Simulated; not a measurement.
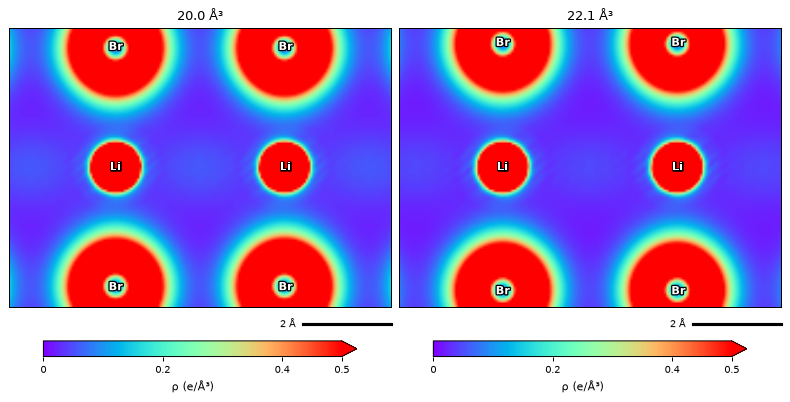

LiBr. The valence charge density (pseudo) of cells scaled evenly to different volumes (given per atom above each panel), on the (101̄) plane of each (indices in the axes of the cell below), at one length scale and on one colour scale.

The calculation used Kohn-Sham DFT of a periodic cell, PBE, built-in PAW.

In a PAW calculation such maps are meaningful between the atoms, not at the nuclei.

The largest cell:

```cif
data_structure
_symmetry_space_group_name_H-M 'P 1'
_symmetry_Int_Tables_number 1
_cell_length_a 3.9663
_cell_length_b 3.9663
_cell_length_c 3.9663
_cell_angle_alpha 60.000
_cell_angle_beta 60.000
_cell_angle_gamma 60.000
_cell_volume 44.12
loop_
_atom_site_label
_atom_site_type_symbol
_atom_site_fract_x
_atom_site_fract_y
_atom_site_fract_z
_atom_site_occupancy
Br1 Br 0.50000 0.50000 0.50000 1
Li1 Li 0.00000 0.00000 0.00000 1
```

| volume (Å³/atom) | Li–Br contact in the plane (Å) | ρ at its midpoint (e/Å³) | pressure (GPa) | gap on the mesh (eV) | 
| --- | --- | --- | --- | --- |
| 19.98 | 2.713 | 0.209 | 1.3 | 5.12 | 
| 20.81 | 2.751 | ? | ? | ? | 
| 22.06 | 2.805 | 0.179 | −1.2 | 4.70 | 

> Estimate the missing row, and compare with the calculation.

Over the known rows ln ρ falls by 1.68 per Å of Li–Br distance (the line through the two), which gives 0.196 e/Å³ at 2.751 Å; the calculation gives 0.196 e/Å³. For the pressure, a straight line in volume between the neighbouring rows gives 0.3 GPa; the calculation gives 0.1. For the gap on the mesh, a straight line in volume between the neighbouring rows gives 4.95 eV; the calculation gives 4.94.

Cost: 3 timed runs behind this (PBE single point; inputs of 2 atoms) needed 1.8 to 2.5 s of wall time each, on one thread of Intel Xeon at 2.3 GHz. Launch command: `dft run input.yaml --threads 1 --pin off --max-ram 3584MiB --backend cpu --events-out ev --progress --plain --runs-dir out`. The hosts were shared, so the times are rough. The program was a development build.
